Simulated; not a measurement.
The calculation's input:

```
crystal:
  lattice:
    - [-4.8085976127, -2.7762451261, 4.374911747]
    - [4.8085976127, -2.7762451261, 4.374911747]
    - [0.0, 5.5524902522, 4.374911747]
  atoms:
    - { symbol: Ga, position: [0.1478748935, 0.1478748935, 0.1478748935] }
    - { symbol: Al, position: [0.6478748935, 0.6478748935, 0.1478748935] }
    - { symbol: Al, position: [0.6478748935, 0.1478748935, 0.6478748935] }
    - { symbol: Al, position: [0.1478748935, 0.6478748935, 0.6478748935] }
    - { symbol: Al, position: [0.3521251065, 0.3521251065, 0.3521251065] }
    - { symbol: Al, position: [0.8521251065, 0.8521251065, 0.3521251065] }
    - { symbol: Al, position: [0.8521251065, 0.3521251065, 0.8521251065] }
    - { symbol: Al, position: [0.3521251065, 0.8521251065, 0.8521251065] }
    - { symbol: Al, position: [0.6478748935, 0.6478748935, 0.6478748935] }
    - { symbol: Al, position: [0.1478748935, 0.1478748935, 0.6478748935] }
    - { symbol: Al, position: [0.1478748935, 0.6478748935, 0.1478748935] }
    - { symbol: Al, position: [0.6478748935, 0.1478748935, 0.1478748935] }
    - { symbol: Al, position: [0.8521251065, 0.8521251065, 0.8521251065] }
    - { symbol: Al, position: [0.3521251065, 0.3521251065, 0.8521251065] }
    - { symbol: Al, position: [0.3521251065, 0.8521251065, 0.3521251065] }
    - { symbol: Al, position: [0.8521251065, 0.3521251065, 0.3521251065] }
    - { symbol: O, position: [0.4030814021, 0.5969185979, 0.75] }
    - { symbol: O, position: [0.9030814021, 0.0969185979, 0.75] }
    - { symbol: O, position: [0.9030814021, 0.5969185979, 0.25] }
    - { symbol: O, position: [0.4030814021, 0.0969185979, 0.25] }
    - { symbol: O, position: [0.4030814021, 0.25, 0.5969185979] }
    - { symbol: O, position: [0.9030814021, 0.75, 0.5969185979] }
    - { symbol: O, position: [0.9030814021, 0.25, 0.0969185979] }
    - { symbol: O, position: [0.4030814021, 0.75, 0.0969185979] }
    - { symbol: O, position: [0.5969185979, 0.75, 0.4030814021] }
    - { symbol: O, position: [0.0969185979, 0.25, 0.4030814021] }
    - { symbol: O, position: [0.0969185979, 0.75, 0.9030814021] }
    - { symbol: O, position: [0.5969185979, 0.25, 0.9030814021] }
    - { symbol: O, position: [0.75, 0.4030814021, 0.5969185979] }
    - { symbol: O, position: [0.25, 0.9030814021, 0.5969185979] }
    - { symbol: O, position: [0.25, 0.4030814021, 0.0969185979] }
    - { symbol: O, position: [0.75, 0.9030814021, 0.0969185979] }
    - { symbol: O, position: [0.25, 0.5969185979, 0.4030814021] }
    - { symbol: O, position: [0.75, 0.0969185979, 0.4030814021] }
    - { symbol: O, position: [0.75, 0.5969185979, 0.9030814021] }
    - { symbol: O, position: [0.25, 0.0969185979, 0.9030814021] }
    - { symbol: O, position: [0.5969185979, 0.4030814021, 0.25] }
    - { symbol: O, position: [0.0969185979, 0.9030814021, 0.25] }
    - { symbol: O, position: [0.0969185979, 0.4030814021, 0.75] }
    - { symbol: O, position: [0.5969185979, 0.9030814021, 0.75] }
  host:
    lattice:
      - [2.4042988063, 1.3881225631, 4.374911747]
      - [-2.4042988063, 1.3881225631, 4.374911747]
      - [0.0, -2.7762451261, 4.374911747]
    atoms:
      - { symbol: Al, position: [0.1478748935, 0.1478748935, 0.1478748935] }
      - { symbol: Al, position: [0.3521251065, 0.3521251065, 0.3521251065] }
      - { symbol: Al, position: [0.6478748935, 0.6478748935, 0.6478748935] }
      - { symbol: Al, position: [0.8521251065, 0.8521251065, 0.8521251065] }
      - { symbol: O, position: [0.9438371958, 0.5561628042, 0.25] }
      - { symbol: O, position: [0.4438371958, 0.75, 0.0561628042] }
      - { symbol: O, position: [0.5561628042, 0.25, 0.9438371958] }
      - { symbol: O, position: [0.25, 0.9438371958, 0.5561628042] }
      - { symbol: O, position: [0.75, 0.0561628042, 0.4438371958] }
      - { symbol: O, position: [0.0561628042, 0.4438371958, 0.75] }
basis:
  ecutwfc: 420
  xc_grid: 2
kpoints:
  mp_grid: { grid: [2, 2, 2], shift: [0.5, 0.5, 0.5] }
hamiltonian:
  xc: pbe
scf:
  occupations: { method: gaussian, width: 0.02 }
output:
  forces: true
  stress: false
  eigenvalues: true
  charged_corrections: { defect_position: [0.14787489, 0.14787489, 0.14787489] }
  write_density: true
  write_potential: true
  elf: true
  volumetric_format: npy
relax:
  adjacent_minimum: "off"
  f_tol: 0.03
  max_steps: 40
```

Launched as:

```sh
dft run input.yaml --threads 8 --pin off --max-ram 16384MiB --backend cpu --events-out ev --progress --plain --runs-dir out
```

The fields are those of the relaxed geometry.

Level of theory: DFT PBE, scalar-relativistic, plane waves, PAW.

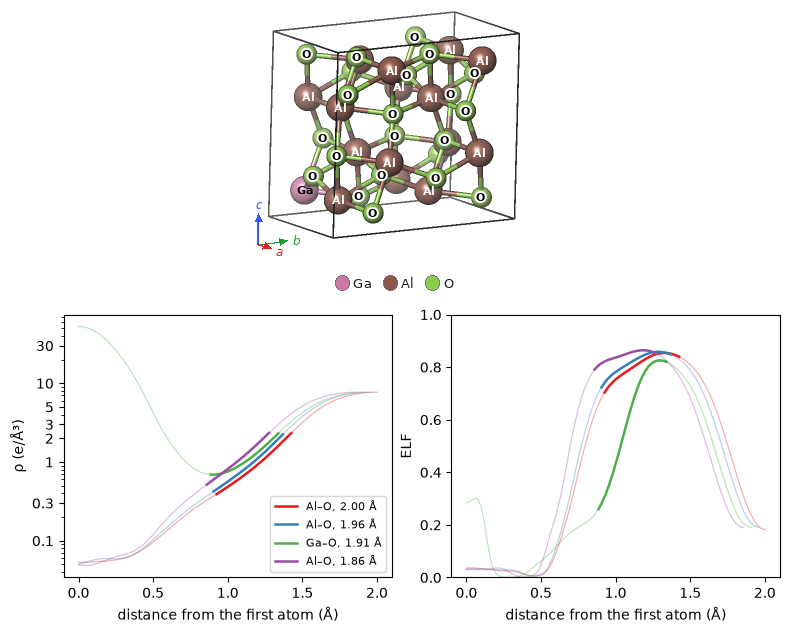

Al15GaO24 (cell with a defect). Valence pseudo-density and electron localisation function along straight lines between neighbouring atoms. Thin, pale parts lie inside the atomic spheres. The structure is drawn too.

The density is the valence pseudo-density of a PAW calculation; it isn't the true density close to the nuclei.

Question: What can be read from the curves?

Answer: Al–O (2.00 Å): ρ is about 0.48 e/Å³ halfway; the ELF peaks at about 0.85 in the valence shell of O, 0.7 Å from its nucleus, and is about 0.75 at the midpoint.
Al–O (1.96 Å): ρ is about 0.53 e/Å³ halfway; the ELF peaks at about 0.85 in the valence shell of O, 0.7 Å from its nucleus, and is about 0.75 at the midpoint.
Ga–O (1.91 Å): ρ is about 0.71 e/Å³ halfway; the ELF peaks at about 0.85 in the valence shell of O, 0.6 Å from its nucleus, and is about 0.35 at the midpoint.
Al–O (1.86 Å): ρ is about 0.65 e/Å³ halfway; the ELF peaks at about 0.85 in the valence shell of O, 0.7 Å from its nucleus, and is about 0.80 at the midpoint.

Time and hardware: the PBE relaxation behind this (40 atoms in its input) took 15 s of wall time on 8 threads of Arm Neoverse V1, with a peak memory of 0.82 GiB. The machine was shared with other jobs. The program was a development build.
